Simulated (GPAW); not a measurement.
# Cu2O (Cuprite) (Pn-3m) in GPAW: convergence with response cutoff (eV)

Aim: find how far response cutoff (eV) must go before the results for Cu2O (Cuprite) settle, at PBE. This setting moves, with any that are tied to it; all else stays.

Everything below comes from runs of GPAW 26.7.0. Logs are shortened: lines on timing, memory, paths and dates and some standing lists are left out, and cuts for length are marked. The log counts tension as positive stress, the text compression.

### Step 1. The crystal as given

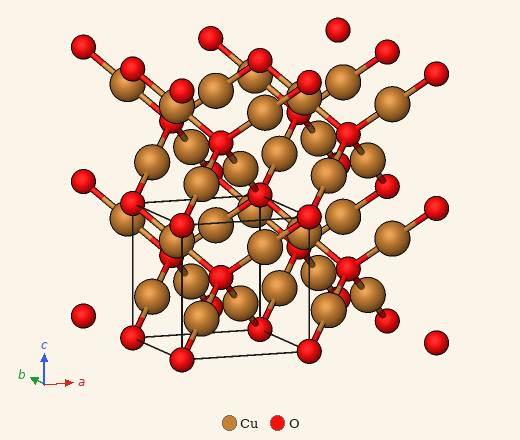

The structure, seen slightly off an axis (copper orange, oxygen red).

### Step 2. With response cutoff (eV) 10

Input file run.py:

```python
import numpy as np
from ase.dft.bandgap import bandgap
from ase.io import write
from ase.spacegroup import crystal
from gpaw import GPAW, PW
from gpaw.response.df import DielectricFunction

# Cu 4b
# O 2a
atoms = crystal(['Cu', 'O'],
                basis=[[0.75, 0.25, 0.75],
                       [0.5, 0.5, 0.5]],
                spacegroup=224, setting=1,  # Pn-3m
                cellpar=[4.26, 4.26, 4.26, 90.0, 90.0, 90.0],
                primitive_cell=True)

calc = GPAW(mode=PW(550),
            xc='PBE',
            kpts={'size': (5, 5, 5), 'gamma': True},
            occupations={'name': 'fermi-dirac', 'width': 0.001},
            nbands=51,
            convergence={'density': 1e-06},
            maxiter=150,
            txt='gpaw.txt')
atoms.calc = calc
energy = atoms.get_potential_energy()
calc.write('gs.gpw')
write('result.traj', atoms)
print(f'Energy: {energy:.6f} eV')
print('Fermi level:', round(calc.get_fermi_level(), 4), 'eV')
print(f'Gap: {bandgap(calc)[0]:.4f} eV, direct: {bandgap(calc, direct=True)[0]:.4f} eV')

for size in [(7, 7, 7)]:
    name = 'x'.join(str(n) for n in size)
    dense = calc.fixed_density(kpts={'size': size, 'gamma': True},
                               nbands=106, convergence={'bands': 100},
                               update_fermi_level=True, txt=f'dense-{name}.txt')
    dense.write(f'{name}.gpw', mode='all')
    df = DielectricFunction(f'{name}.gpw', frequencies=np.array([0.0]), hilbert=False, eta=0.001,
                            ecut=10, nbands=100, intraband=False, txt=f'df-{name}.txt')
    for xc in ['RPA']:
        for direction in ['x', 'y', 'z', [0, 1, 1], [1, 0, 1], [1, 1, 0]]:
            e0, e = df.get_macroscopic_dielectric_constant(xc=xc, direction=direction)
            print(f'{name} {xc} {direction}: {e0:.4f} without, {e:.4f} with local fields')
```

Potentials or basis: GPAW PAW data sets (gpaw-data 1.2.1), pw.

Launch:

```sh
$ OMP_NUM_THREADS=1 python run.py
```

Wall time 3.5 min (1 thread of Arm Neoverse V2, shared host); peak memory 0.43 GiB.

Results:

```
Free energy                             : -26.8797 eV
Band gap on the k mesh                  : 0.54 eV, direct
Electronic dielectric tensor (diagonal) : 9.55
```

### Step 3. With response cutoff (eV) 20

run.py: that of step 2 with these lines changed.

```diff
@@ -39,3 +39,3 @@
     df = DielectricFunction(f'{name}.gpw', frequencies=np.array([0.0]), hilbert=False, eta=0.001,
-                            ecut=10, nbands=100, intraband=False, txt=f'df-{name}.txt')
+                            ecut=20, nbands=100, intraband=False, txt=f'df-{name}.txt')
     for xc in ['RPA']:
```

Potentials or basis: GPAW PAW data sets (gpaw-data 1.2.1), pw.

Launch:

```sh
$ OMP_NUM_THREADS=1 python run.py
```

It took 3.5 min on 1 thread of Arm Neoverse V2, shared host; peak memory 0.43 GiB.

What came out:

| Property | Result |
| --- | --- |
| Free energy | -26.8797 eV |
| Band gap on the k mesh | 0.54 eV, direct |
| Electronic dielectric tensor (diagonal) | 9.37 |

### Step 4. With response cutoff (eV) 30

run.py: that of step 3 with these lines changed.

```diff
@@ -39,3 +39,3 @@
     df = DielectricFunction(f'{name}.gpw', frequencies=np.array([0.0]), hilbert=False, eta=0.001,
-                            ecut=20, nbands=100, intraband=False, txt=f'df-{name}.txt')
+                            ecut=30, nbands=100, intraband=False, txt=f'df-{name}.txt')
     for xc in ['RPA']:
```

Launch:

```sh
$ OMP_NUM_THREADS=1 python run.py
```

Wall time 3.5 min (1 thread of Arm Neoverse V2, shared host); peak memory 0.43 GiB.

The run converged. Its results:

```
Free energy                             : -26.8797 eV
Band gap on the k mesh                  : 0.54 eV, direct
Electronic dielectric tensor (diagonal) : 9.19
```

### Step 5. With response cutoff (eV) 50

run.py: that of step 4 with these lines changed.

```diff
@@ -39,3 +39,3 @@
     df = DielectricFunction(f'{name}.gpw', frequencies=np.array([0.0]), hilbert=False, eta=0.001,
-                            ecut=30, nbands=100, intraband=False, txt=f'df-{name}.txt')
+                            ecut=50, nbands=100, intraband=False, txt=f'df-{name}.txt')
     for xc in ['RPA']:
```

Launch:

```sh
$ OMP_NUM_THREADS=1 python run.py
```

Wall time 3.5 min (1 thread of Arm Neoverse V2, shared host); peak memory 0.44 GiB.

The run converged. Its results:

- Free energy: -26.8797 eV
- Band gap on the k mesh: 0.54 eV, direct
- Electronic dielectric tensor (diagonal): 9.11

### Step 6. With response cutoff (eV) 80

run.py: that of step 5 with these lines changed.

```diff
@@ -39,3 +39,3 @@
     df = DielectricFunction(f'{name}.gpw', frequencies=np.array([0.0]), hilbert=False, eta=0.001,
-                            ecut=50, nbands=100, intraband=False, txt=f'df-{name}.txt')
+                            ecut=80, nbands=100, intraband=False, txt=f'df-{name}.txt')
     for xc in ['RPA']:
```

Potentials or basis: GPAW PAW data sets (gpaw-data 1.2.1), pw.

Launch:

```sh
$ OMP_NUM_THREADS=1 python run.py
```

Run time: 3.6 min. Hardware: 1 thread of Arm Neoverse V2, shared host; peak memory 0.45 GiB.

The run converged. Its results:

- Free energy: -26.8797 eV
- Band gap on the k mesh: 0.54 eV, direct
- Electronic dielectric tensor (diagonal): 9.09

### Step 7. With response cutoff (eV) 120

run.py: that of step 6 with these lines changed.

```diff
@@ -39,3 +39,3 @@
     df = DielectricFunction(f'{name}.gpw', frequencies=np.array([0.0]), hilbert=False, eta=0.001,
-                            ecut=80, nbands=100, intraband=False, txt=f'df-{name}.txt')
+                            ecut=120, nbands=100, intraband=False, txt=f'df-{name}.txt')
     for xc in ['RPA']:
```

Launch:

```sh
$ OMP_NUM_THREADS=1 python run.py
```

Run time: 3.6 min. Hardware: 1 thread of Arm Neoverse V2, shared host; peak memory 0.47 GiB.

Results (log left out):

```yaml
Free_energy: -26.8797 eV
Band_gap_on_the_k_mesh: 0.54 eV, direct
Electronic_dielectric_tensor_diagonal: 9.05
```

### Step 8. With response cutoff (eV) 160

run.py: that of step 7 with these lines changed.

```diff
@@ -39,3 +39,3 @@
     df = DielectricFunction(f'{name}.gpw', frequencies=np.array([0.0]), hilbert=False, eta=0.001,
-                            ecut=120, nbands=100, intraband=False, txt=f'df-{name}.txt')
+                            ecut=160, nbands=100, intraband=False, txt=f'df-{name}.txt')
     for xc in ['RPA']:
```

Potentials or basis: GPAW PAW data sets (gpaw-data 1.2.1), pw.

Launch:

```sh
$ OMP_NUM_THREADS=1 python run.py
```

gpaw.txt:

```text
__  _  _
 | _ |_)|_||  |
 |__||  | ||/\| - 26.7.0

Input parameters:
  mode=PW(ecut=550.0),
  convergence={'density': 1e-06},
  kpts=MonkhorstPack(size=(5, 5, 5), gamma=True),
  maxiter=150,
  nbands=51,
  occupations=Occupations(name='fermi-dirac', width=0.001),
  xc=XC(name='PBE')

Diagonalizing LCAO Hamiltonian
Converting LCAO to pw mode
    .---------.
   /|         |
  / | Cu      |
 *  |         |
 |  |  O CuCu |
 |  .---------.
 | /Cu       /
 |/         /
 O---------*

Atoms  # Å, Bohr magnetons
|   | symbol |        x |        y |        z |    initial magnetic moments |
|---|--------|----------|----------|----------|-----------------------------|
| 0 |     Cu | 3.195000 | 1.065000 | 3.195000 | ( 0.0000,  0.0000,  0.0000) |
| 1 |     Cu | 1.065000 | 3.195000 | 3.195000 | ( 0.0000,  0.0000,  0.0000) |
| 2 |     Cu | 1.065000 | 1.065000 | 1.065000 | ( 0.0000,  0.0000,  0.0000) |
| 3 |     Cu | 3.195000 | 3.195000 | 1.065000 | ( 0.0000,  0.0000,  0.0000) |
| 4 |      O | 2.130000 | 2.130000 | 2.130000 | ( 0.0000,  0.0000,  0.0000) |
| 5 |      O | 0.000000 | 0.000000 | 0.000000 | ( 0.0000,  0.0000,  0.0000) |

Unit cell  # Å
| periodic |        x |        y |        z |  lengths |    angles |
|----------|----------|----------|----------|----------|-----------|
|      yes | 4.260000 | 0.000000 | 0.000000 | 4.260000 | 90.000000 |
|      yes | 0.000000 | 4.260000 | 0.000000 | 4.260000 | 90.000000 |
|      yes | 0.000000 | 0.000000 | 4.260000 | 4.260000 | 90.000000 |

Number of symmetries: 24
Symmetry operations  # r_c * U_cc + t_c -> r_c
|    | kind |            matrix            |
|----|------|------------------------------|
|  0 |  E   |  1, 0, 0,  0, 1, 0,  0, 0, 1 |
|  1 |  σ   |  1, 0, 0,  0, 0, 1,  0, 1, 0 |
|  2 |  σ   |  1, 0, 0,  0, 0,-1,  0,-1, 0 |
|  3 |  C2  |  1, 0, 0,  0,-1, 0,  0, 0,-1 |
|  4 |  σ   |  0, 1, 0,  1, 0, 0,  0, 0, 1 |
|  5 |  C3  |  0, 1, 0,  0, 0, 1,  1, 0, 0 |
|  6 |  C3  |  0, 1, 0,  0, 0,-1, -1, 0, 0 |
|  7 |  S4  |  0, 1, 0, -1, 0, 0,  0, 0,-1 |
|  8 |  C3  |  0, 0, 1,  1, 0, 0,  0, 1, 0 |
|  9 |  σ   |  0, 0, 1,  0, 1, 0,  1, 0, 0 |
| 10 |  S4  |  0, 0, 1,  0,-1, 0, -1, 0, 0 |
| 11 |  C3  |  0, 0, 1, -1, 0, 0,  0,-1, 0 |
| 12 |  C3  |  0, 0,-1,  1, 0, 0,  0,-1, 0 |
| 13 |  σ   |  0, 0,-1,  0, 1, 0, -1, 0, 0 |
| 14 |  S4  |  0, 0,-1,  0,-1, 0,  1, 0, 0 |
| 15 |  C3  |  0, 0,-1, -1, 0, 0,  0, 1, 0 |
| 16 |  S4  |  0,-1, 0,  1, 0, 0,  0, 0,-1 |
| 17 |  C3  |  0,-1, 0,  0, 0, 1, -1, 0, 0 |
| 18 |  C3  |  0,-1, 0,  0, 0,-1,  1, 0, 0 |
| 19 |  σ   |  0,-1, 0, -1, 0, 0,  0, 0, 1 |
| 20 |  C2  | -1, 0, 0,  0, 1, 0,  0, 0,-1 |
| 21 |  S4  | -1, 0, 0,  0, 0, 1,  0,-1, 0 |
| 22 |  S4  | -1, 0, 0,  0, 0,-1,  0, 1, 0 |
| 23 |  C2  | -1, 0, 0,  0,-1, 0,  0, 0, 1 |

BZ-sampling:
  Number of BZ points: 125
  Number of IBZ points: 10

  Monkhorst-Pack size: [5, 5, 5]
  Monkhorst-Pack shift: [0, 0, 0]

K-points  # in reciprocal-cell coordinates
|   |                                coordinates |     weight |
|---|--------------------------------------------|------------|
| 0 | (  0.00000000,   0.00000000,   0.00000000) | 0.00800000 |
| 1 | (  0.20000000,   0.00000000,   0.00000000) | 0.04800000 |
| 2 | (  0.20000000,   0.20000000,   0.00000000) | 0.09600000 |
| 3 | (  0.20000000,   0.20000000,   0.20000000) | 0.06400000 |
| 4 | (  0.40000000,   0.00000000,   0.00000000) | 0.04800000 |
| 5 | (  0.40000000,   0.20000000,   0.00000000) | 0.19200000 |
| 6 | (  0.40000000,   0.20000000,   0.20000000) | 0.19200000 |
| 7 | (  0.40000000,   0.40000000,   0.00000000) | 0.09600000 |
| 8 | (  0.40000000,   0.40000000,   0.20000000) | 0.19200000 |
| 9 | (  0.40000000,   0.40000000,   0.40000000) | 0.06400000 |

Plane wave coefficients: 2301
Cutoff: 550.0 eV

Spin-components: 1 (collinear spins)
Bands:           51
Projectors:      34
Spin-degeneracy: 2
Datatype:        complex128

Density:
  Valence electrons: 56.0
  Components: 1
  Grid points: [24 24 24]
  Charge: 0.0  # |e|

Potential:
  Grid points: [24 24 24]

species:
  Cu:
    name:    Copper
    Z:       29.0
    valence: 11
    core:    18
    charge:  0.0  # [|e|]
    compensation charges:
      type: gauss
      rc: 0.33  # [Å]
      lmax: 2
    cutoffs:
      filter: 2.06  # [Å]
      core: 2.43  # [Å]
    projectors
    | kind |    occ | energy [eV] | rcut [Å] |
    |------|--------|-------------|----------|
    |   4s |  1.000 |      -4.609 |    1.164 |
    |   4p |  0.000 |      -0.698 |    1.164 |
    |   3d | 10.000 |      -5.039 |    1.058 |
    |    s |        |      22.603 |    1.164 |
    |    p |        |      26.513 |    1.164 |
    |    d |        |      22.172 |    1.058 |

    Using partial waves for Cu as LCAO basis

  O:
    name:    Oxygen
    Z:       8.0
    valence: 6
    core:    2
    charge:  0.0  # [|e|]
    compensation charges:
      type: gauss
      rc: 0.21  # [Å]
      lmax: 2
    cutoffs:
      filter: 1.17  # [Å]
      core: 0.83  # [Å]
    projectors
    | kind |    occ | energy [eV] | rcut [Å] |
    |------|--------|-------------|----------|
    |   2s |  2.000 |     -23.961 |    0.688 |
    |   2p |  4.000 |      -9.029 |    0.598 |
    |    s |        |       3.251 |    0.688 |
    |    p |        |      18.182 |    0.598 |
    |    d |        |       0.000 |    0.619 |

    Using partial waves for O as LCAO basis

Reference energy: -184167.511967  # eV

eigensolver:
  PPCG
  Converge bands: occupied
  niter=2

density mixing:
  MSR1-Mixer
  Pratt-step length: 0.05
  Maximum mixing coefficient: 0.75
  Old densities: 10
  SVD Regularization: 0.005
  Good broyden scale: 1.0
  Trust region scale: 1.0
  Backstep threshold: 4.0
  History deletion threshold: 6.0
  Fourier metric: weight=20.0, sigma=0.015

occupation numbers:
  Fermi-Dirac:
    width: 0.0010  # eV

poisson solver:
  ecut: 4400.0  # eV

xc functional:
  name: PBE with 2 nearest neighbor stencil

convergence criteria:
- Maximum integral of absolute [dens]ity change: 1e-06 electrons / valence electron
- Maximum [total energy] change in last 3 cyles: 0.0005 eV / valence electron
- Maximum integral of absolute [eigenst]ate change: 4e-08 eV^2 / valence electron
maximum number of iterations: 150

SCF iterations
|iter     | |      energy | eigst |  dens |
|---------|-|-------------|-------|-------|
|iter:   1| |  -32.734162 | +0.18 |       |
|iter:   2| |  -30.410271 | -1.62 | -0.98 |
|iter:   3| |  -26.985141 | -1.25 | -1.08 |
|iter:   4| |  -26.915709 | -3.00 | -1.70 |
|iter:   5| |  -26.882742 | -3.58 | -1.88 |
|iter:   6| |  -26.879719 | -4.27 | -2.37 |
|iter:   7| |  -26.879711c| -5.73 | -3.10 |
|iter:   8| |  -26.879723c| -6.03 | -3.60 |
|iter:   9| |  -26.879720c| -6.82 | -4.25 |
|iter:  10| |  -26.879720c| -8.44c| -4.55 |
|iter:  11| |  -26.879720c| -7.52c| -4.81 |
|iter:  12| |  -26.879720c| -8.73c| -5.94 |
|iter:  13| |  -26.879720c| -9.16c| -6.16c|

Converged in 13 steps
Energy contributions relative to reference atoms: (reference = -184167.511967)

Energy contributions:
  Kinetic:          -7.536310
  Coulomb:          -1.338641
  Zero:              0.365545
  External:          0.000000
  Xc:              -18.370315
  Entropy:          -0.000000
  Spinorbit:         0.000000
  ----------------------------
  Free energy:     -26.879720
  Extrapolated:    -26.879720

dipole moment: (-11.962341, -11.962341, -11.962341)  # |e|*Ang

Fermi level: 5.642
Eigenvalues  # (at kpt = [0.000, 0.000, 0.000])
| band index |      eig [eV] | occ [0-2] |
|------------|---------------|-----------|
|          0 |       -14.800 |     2.000 |
|        ... |               |           |
|         20 |         3.587 |     2.000 |
|         21 |         3.587 |     2.000 |
|         22 |         3.780 |     2.000 |
|         23 |         3.780 |     2.000 |
|         24 |         3.780 |     2.000 |
|         25 |         5.356 |     2.000 |
[... 8 lines left out ...]
|         34 |        14.668 |     0.000 |
|         35 |        14.668 |     0.000 |
|        ... |               |           |
|         50 |        28.662 |     0.000 |

Gap: 0.540 eV
Transition (v -> c):
  (s=0, k=0, n=27, [0.00, 0.00, 0.00]) -> (s=0, k=0, n=28, [0.00, 0.00, 0.00])
No difference between direct/indirect transitions
# Writing to gs.gpw (mode='')
```

Run time: 3.6 min. Hardware: 1 thread of Arm Neoverse V2, shared host; peak memory 0.49 GiB.

What came out:

| Quantity | Value |
| --- | --- |
| Free energy | -26.8797 eV |
| Band gap on the k mesh | 0.54 eV, direct |
| Electronic dielectric tensor (diagonal) | 9.02 |

### Step 9. Summary

```csv
response cutoff (eV),dielectric constant,SCF cycles,CPU time (s),peak memory (GiB)
10,9.546,13,210,0.43
20,9.372,13,210,0.43
30,9.188,13,210,0.43
50,9.113,13,210,0.44
80,9.090,13,220,0.45
120,9.049,13,210,0.47
160,9.021,13,220,0.49
```

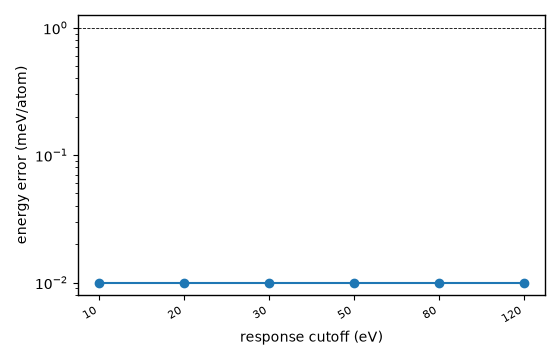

Size of the energy error against the tightest run, which is left out; errors under 0.01 meV/atom are drawn at 0.01, and the dashed line marks 1 meV/atom.

Against the tightest run, the dielectric constant stays within 0.05 from 120 on. The tightest run that finished is the yardstick and may itself not be fully converged.

Caveats: the long-wavelength limit can be off by several per cent where d states take part; an odd mesh through Γ misses points on the zone boundary, where band edges often lie.
